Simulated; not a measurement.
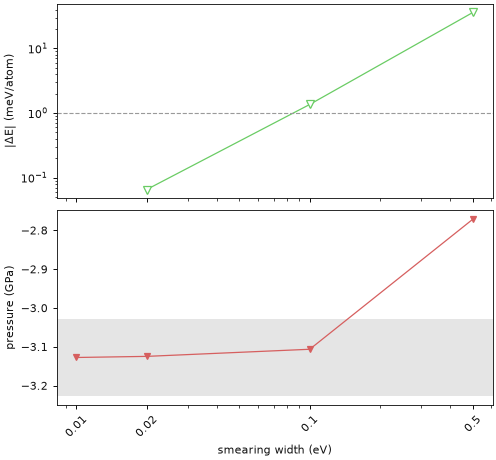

One cell, run at 4 values of the smearing width.
The run: Ta2Si (I4/mcm, 6 atoms in the cell), by DFT PBEsol, scalar-relativistic, plane waves, PAW; cutoff 420 eV, 10×10×10 k-mesh, Gaussian smearing.
ΔE is the free energy less its value at the smallest setting, 0.01 eV.
Dashed lines or grey bands mark the tolerance: 1 meV/atom and 0.1 GPa.
On logarithmic panels, open markers lie below the reference value and filled ones above.

From which setting is the free energy converged to 1 meV/atom?

The free energy is within 1 meV/atom of the smallest setting's value from 0.02 eV down. It is off by 36 meV/atom at 0.5 eV and 1.4 meV/atom at 0.1 eV (always below it). The free energy falls with the width because it holds the −TS term of the fractional occupations.

How does the pressure behave (tolerance 0.1 GPa)?

The pressure is within 0.1 GPa of the smallest setting's value from 0.1 eV down. It is −2.77 GPa at 0.5 eV and −3.13 GPa at 0.01 eV.

Run times: 4 timed runs behind this (PBEsol single point; inputs of 6 atoms) needed 12 to 15 s of wall time each, on one thread of AMD EPYC 7R43 (Zen 3). The hosts were shared, so the times are rough. The program was a development build.
